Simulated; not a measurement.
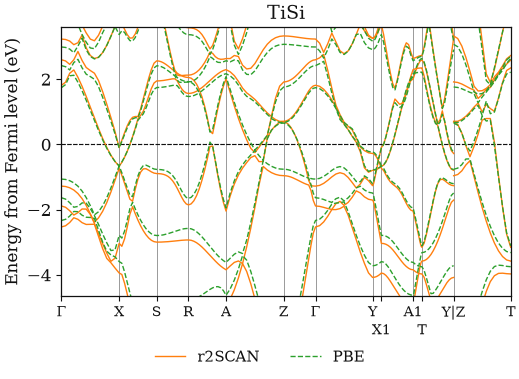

Band structures of TiSi, space group Cmmm, 2 atoms in the primitive cell (a = 2.79 Å, b = 2.79 Å, c = 3.80 Å, α = 90.00°, β = 90.00°, γ = 98.76°), by two methods on the same cell. Each is counted from its own Fermi level.

Q: What changes from one method to the other?

A: Both give a metal. Levels within 1 eV of the Fermi level in either run differ by 0.07 eV on average and by 0.21 eV at most (between Γ and Y). Filled levels 1 to 5 eV under it lie 0.23 eV deeper on average in r2SCAN than in PBE.

Settings. r2SCAN: built-in PAW, no spin polarisation, no spin-orbit coupling, 10×10×7 k mesh, 500 eV cutoff, Fermi-Dirac smearing of 0.05 eV. PBE: built-in PAW, no spin polarisation, no spin-orbit coupling, 6×6×4 k mesh, 420 eV cutoff, Fermi-Dirac smearing of 0.05 eV.

In reduced coordinates of the cell that was run, X is (0.434, 0.434, 0), S is (0, 0.5, 0), R is (0, 0.5, 0.5), A is (0.434, 0.434, 0.5), Z is (0, 0, 0.5), Y is (−0.5, 0.5, 0), X1 is (−0.434, 0.566, 0), A1 is (−0.434, 0.566, 0.5) and T is (−0.5, 0.5, 0.5). The cell comes from a database of computed structures, and whether it is the stable form of this composition wasn't checked. PBE: the k mesh is coarse, so the values aren't converged. r2SCAN: the PAW data sets were made with another functional.

Wall times with 2 atoms in the input: PBE band structure, 1.4 s; r2SCAN band structure, 7 s. They ran on 2 threads of Arm Neoverse V1. Launch command: `dft run input.yaml --threads 2 --pin off --max-ram 5632MiB --backend cpu --events-out ev --progress --plain --runs-dir out`. This isn't a like-for-like benchmark. The hosts were shared with other jobs. The program was a development build.
